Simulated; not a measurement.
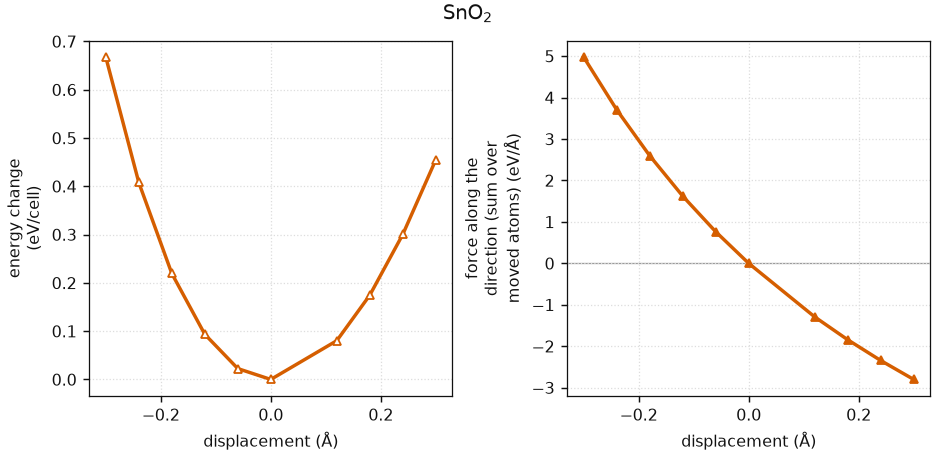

Computed with an electronic-structure code: one atom of a crystal moved along a line, all else fixed, by plane-wave density functional theory with PAW datasets, free energies less that of the undisturbed cell; scalar-relativistic. Level: PBE, no spin polarisation.

wave cutoff 420 eV; k mesh 8×8×8; occupations Gaussian; smearing width 0.05 eV; k shift (0, 0, 0) (mesh steps); start relaxed; moved atom 5; direction (0, 0, 1) (Cartesian unit vector).

Starting cell:
```xyz
12
Lattice="5.1698 0.0000 0.0000 0.0000 5.1698 0.0000 0.0000 0.0000 5.1698" Properties=species:S:1:pos:R:3 pbc="T T T"
Sn    0.0000    2.5849    2.5849
Sn    2.5849    2.5849    0.0000
Sn    2.5849    0.0000    2.5849
Sn    0.0000    0.0000    0.0000
O     1.7530    0.8319    4.3379
O     0.8319    4.3379    1.7530
O     4.3379    1.7530    0.8319
O     3.4168    3.4168    3.4168
O     1.7530    1.7530    1.7530
O     0.8319    3.4168    4.3379
O     4.3379    0.8319    3.4168
O     3.4168    4.3379    0.8319
```

Caption: Energy change and force along the direction (sum over moved atoms) against displacement for SnO₂, space group Pa-3 (No. 205).

The energy rises on both sides of the starting structure, which is therefore the lowest of these points. The energy change is 0.6675 eV/cell at displacement −0.30 Å and 0.4550 eV/cell at 0.30 Å; the lowest computed point is at displacement 0.00 Å (0.0000 eV/cell). The force along the direction (sum over moved atoms) falls from 4.98 eV/Å at displacement −0.30 Å to −2.80 eV/Å at 0.30 Å, and changes sign near 0.00 Å. The harmonic force constant k (E = k x²/2 near the start) is 12 eV/Å².

Timing: 10 of the runs behind this (PBE single point; inputs of 12 atoms) took 12 to 96 s of wall time each (median 94 s), on 4 threads of Intel Xeon at 2.5 GHz (Skylake/Cascade Lake). Launch command: `dft run input.yaml --threads 4 --pin off --max-ram 9216MiB --backend cpu --events-out ev --progress --plain --runs-dir out`. The hosts were shared, so the times are rough. The program was a development build.
